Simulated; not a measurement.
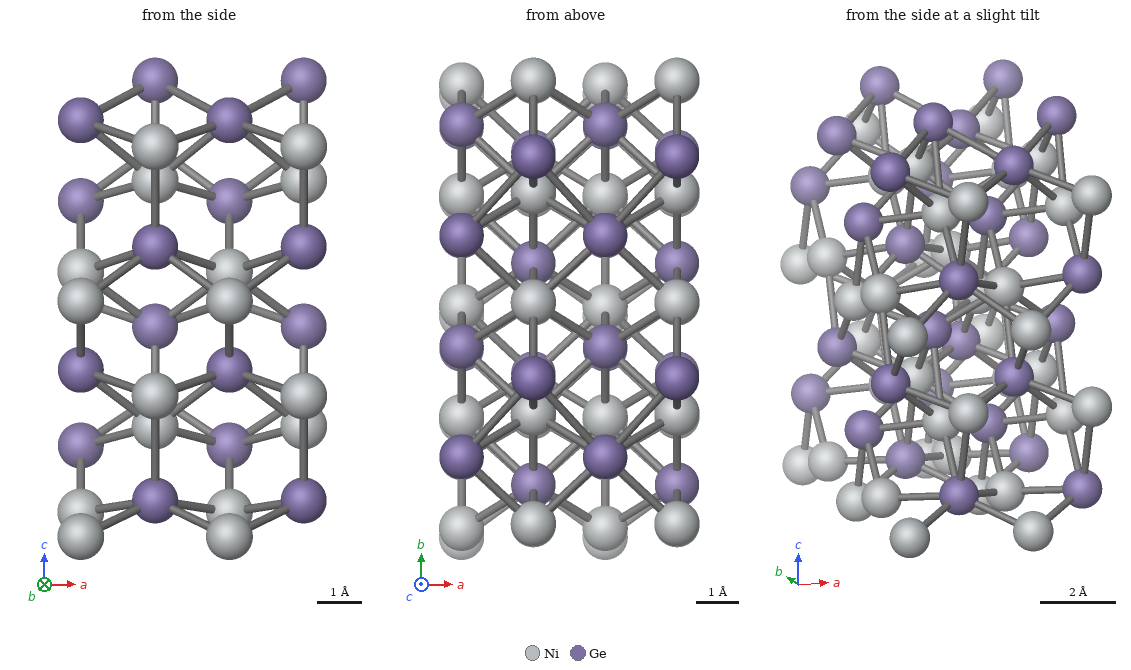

A ball-and-stick picture of a periodic slab, seen from the side, from above and from the side at a slight tilt. The surface normal points up in side views; the vacuum is left out. 2×2 cells are drawn in the plane, with atoms at the edges repeated.

The cell holds 8 Ni, 8 Ge. The slab was cut from bulk NiGe (Pnma).

### With which atoms do the two faces end?

The top face ends in Ge, the bottom face in Ni. The faces differ, so the slab can carry a dipole.

### How far does the slab extend along the normal?

About 11 Å from the lowest to the highest atom.

### Which crystal face is exposed?

(0 0 1).

Run with DFT PBEsol, scalar-relativistic, plane waves, PAW and these settings: wavefunction cutoff 420 eV, k-point mesh 10×7×1, Gaussian smearing of 0.1 eV, no spin polarisation (a spin-restricted run, not always the ground state).

### Predict the work functions of both surfaces.

4.67 eV at the top and 4.34 eV at the bottom.

Starting structure: a structure based on an entry of the Crystallography Open Database, from which, or from its relaxed cell, a slab was cut. The atoms were relaxed in a fixed cell with the program, DFT PBEsol, scalar-relativistic, plane waves, PAW.

Timing: the PBEsol relaxation behind this (16 atoms in its input) took 3.4 min of wall time on 4 threads of Intel Xeon 6975P-C (Granite Rapids), with a peak memory of 2.5 GiB. Command: `dft run input.yaml --threads 4 --pin off --max-ram 10240MiB --backend cpu --events-out ev --progress --plain --runs-dir out`. The host was shared with other jobs. The program was a development build.
